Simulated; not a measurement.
System: zincblende ZnSe, space group F-43m, 2 atoms in the primitive cell, relaxed with r2SCAN.

```cif
data_structure
_symmetry_space_group_name_H-M 'P 1'
_symmetry_Int_Tables_number 1
_cell_length_a 4.0057
_cell_length_b 4.0057
_cell_length_c 4.0057
_cell_angle_alpha 60.000
_cell_angle_beta 60.000
_cell_angle_gamma 60.000
_cell_volume 45.45
loop_
_atom_site_label
_atom_site_type_symbol
_atom_site_fract_x
_atom_site_fract_y
_atom_site_fract_z
_atom_site_occupancy
Zn1 Zn 0.00000 0.00000 0.00000 1
Se1 Se 0.25000 0.25000 0.25000 1
```

Computed with an electronic-structure code: PBE, built-in PAW set, no spin polarisation, no spin-orbit coupling, 8×8×8 k mesh, 420 eV cutoff, Fermi-Dirac smearing of 0.02 eV.

What will the band structure and density of states look like? The path is Γ–X–U|K–Γ–L–W–X.

A semiconductor. The gap along this path is 1.29 eV and direct: both edges lie at Γ. Three bands meet at the valence-band top at Γ: it is triply degenerate (spin aside). The direct gaps are 1.29 eV at Γ, 5.18 eV at X and 3.42 eV at L.

Spin-orbit coupling is left out, which matters for Se. LDA, GGA and most meta-GGA functionals understate gaps.

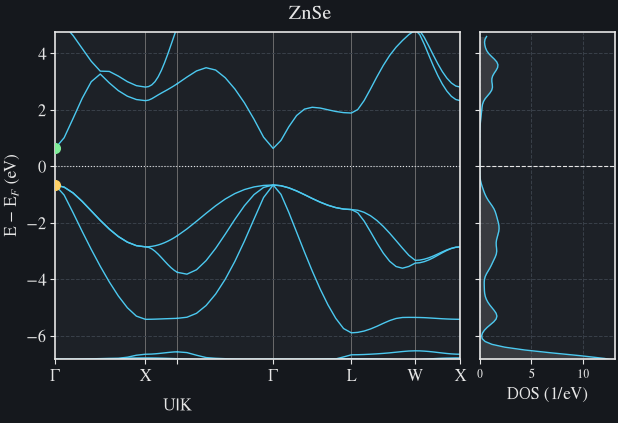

Band structure and density of states. Energies are counted from the Fermi level. The DOS curve is built from the levels of the k mesh with Gaussians 0.55 eV wide, which also blur the band edges; ripples of that width can come from the mesh.

The PBE band structure behind this (2 atoms in its input) needed 4.6 s of wall time on 2 threads of Arm Neoverse N1. Launch command: `dft run input.yaml --threads 2 --pin off --max-ram 2211MiB --backend cpu --events-out ev --progress --plain --runs-dir out`. The host was shared, so the time is rough. The program was a development build.
